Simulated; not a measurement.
Structure data:

```yaml
crystal:
  lattice:
    - [2.88365, 0.00000, 0.00000]
    - [-1.44182, 2.49731, 0.00000]
    - [0.00000, 0.00000, 2.83235]
  atoms:
    - { symbol: Ta, position: [0.33333, 0.66667, 0.50000] }
    - { symbol: N, position: [0.00000, 0.00000, 0.00000] }
```

Summarise the structure in words.

Chemical formula TaN. The atoms follow space group P-6m2 (No. 187); the Bravais lattice is primitive hexagonal. Prototype: tungsten carbide (WC) type. One cell contains 1 Ta, 1 N, 2 atoms in all. Each Ta has eight Ta and six N (2.83 to 2.88 Å to Ta, 2.19 Å to N). The coordination shell of N holds six Ta in a trigonal prismatic arrangement at 2.19 Å. The bonds build a three-dimensional framework.

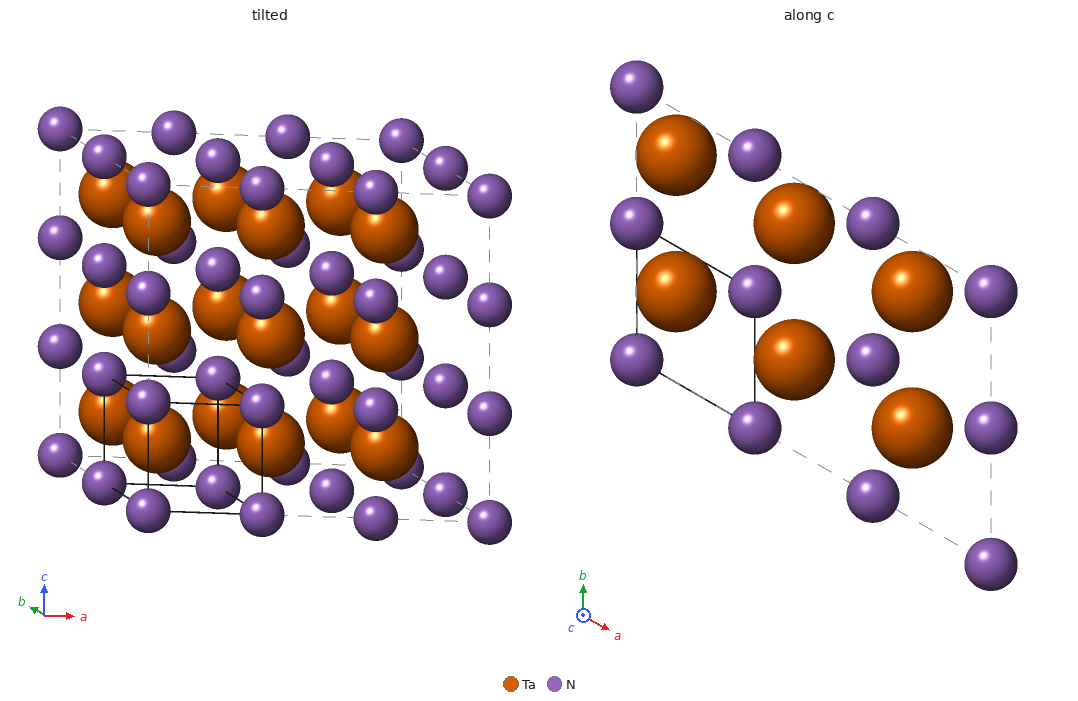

Structure drawing (spheres-only), viewed slightly off an axis and along the c axis. One conventional unit cell is drawn solid; the view covers 3×2×3 cells. Colours: tantalum orange, nitrogen purple.

Provenance: a structure as deposited in the Crystallography Open Database. The cell was then strained or its atoms displaced on purpose. An electronic-structure calculation with the program was run on it.

Cost: the LDA phonon run behind this took 54 s (wall time) on one thread of Intel Xeon Platinum 8488C (Sapphire Rapids), with a peak memory of 0.9 GiB. The command was `dft run input.yaml --threads 1 --pin off --max-ram 3072MiB --backend cpu --events-out ev --progress --plain --runs-dir out`. The host was shared, so the time is rough. The program was a development build.
